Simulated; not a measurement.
System: CdS, space group P3m1 (No. 156).

Structure:
```xyz
2
Lattice="4.2612 0.0000 0.0000 -2.1306 3.6903 0.0000 0.0000 0.0000 5.8042" Properties=species:S:1:pos:R:3 pbc="T T T"
Cd    0.0000    0.0000    2.5695
S     2.1306    1.2301    2.5208
```

Calculation: all atoms of one element of a crystal moved along a line, all else fixed, by plane-wave density functional theory with PAW datasets, free energies less that of the undisturbed cell; scalar-relativistic. Level: LDA, no spin polarisation.

wave cutoff 420 eV; k mesh 9×9×6; occupations Gaussian; smearing width 0.05 eV; k shift (0, 0, 0) (mesh steps); start as given; moved element S; direction (−0.8659, −0.4999, 0.01978) (Cartesian unit vector).

Describe the result: the energy change against displacement. The displacement takes the values −0.300, −0.150, 0.000, 0.075, 0.225, 0.300 Å.

The energy rises on both sides of the starting structure, which is therefore the lowest of these points. The energy change is 0.2124 eV/cell at displacement −0.300 Å and 0.4495 eV/cell at 0.300 Å; the lowest computed point is at displacement 0.000 Å (0.0000 eV/cell), and no other minimum shows.

```csv
displacement (Å),energy change (eV/cell)
-0.300,0.2124
-0.150,0.0625
0.000,0.0000
0.075,0.0205
0.225,0.2267
0.300,0.4495
```

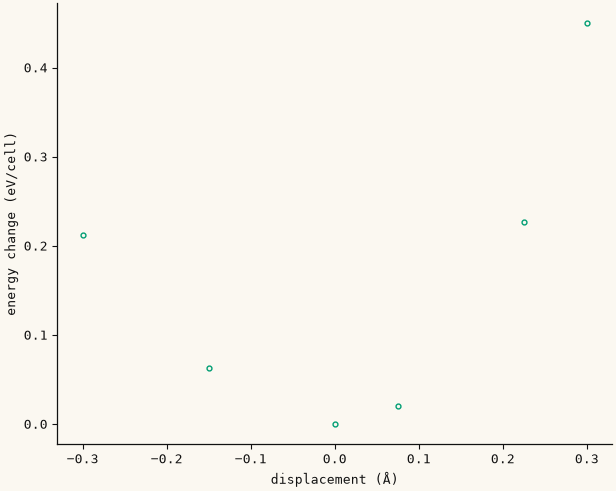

Note: odd k mesh can miss points on the zone edge; reference crystal is not relaxed.

Time and hardware: 6 of the runs behind this (LDA single point; inputs of 2 atoms) needed 6.4 to 16 s of wall time each (median 14 s), on one thread (processor not recorded). The program was a development build.
